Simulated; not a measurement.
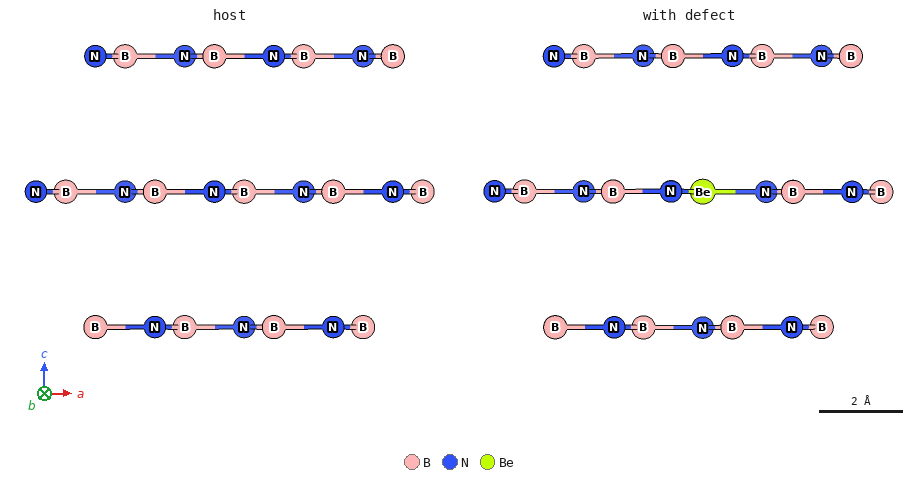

Left: perfect BN. Right: the same region with one point defect, after relaxing the atoms in a supercell of 32 sites. The picture is a ball-and-stick view of the atoms within 5.4 Å of one point, in a slice 5.0 Å thick across the line of sight, seen along the b axis.

Method: DFT PBE+D3(BJ), scalar-relativistic, plane waves, PAW. (plane-wave cutoff 420 eV; k-point mesh 2 × 2 × 2; occupations gaussian; smearing width 0.01 eV; mesh shifted by (0.5, 0.5, 0.5); no spin polarisation) The cell is small and the k-mesh coarse, so the numbers are rough. A uniform background neutralises the charged cell. The axes drawn are those of the host's conventional cell.

Q: What kind of defect was made?

A: A boron atom is replaced by beryllium.

The charge state of the cell is +1.

Q: How does the lattice respond?

A: In the host the B atom has 3 N at 1.45 Å; the Be atom ends with 3 N at 1.54 Å. Of the host's atoms, a nitrogen atom moves furthest from its site, by 0.10 Å.

Timing: of two of the runs behind this (inputs of 32 atoms), the shorter took 1.3 s of wall time and the longer 6.2 s, on 4 threads of AMD EPYC 9R45 (Zen 5) or Intel Xeon Platinum 8259CL (Skylake/Cascade Lake). The machines were shared, so the times are rough. The program was a development build.
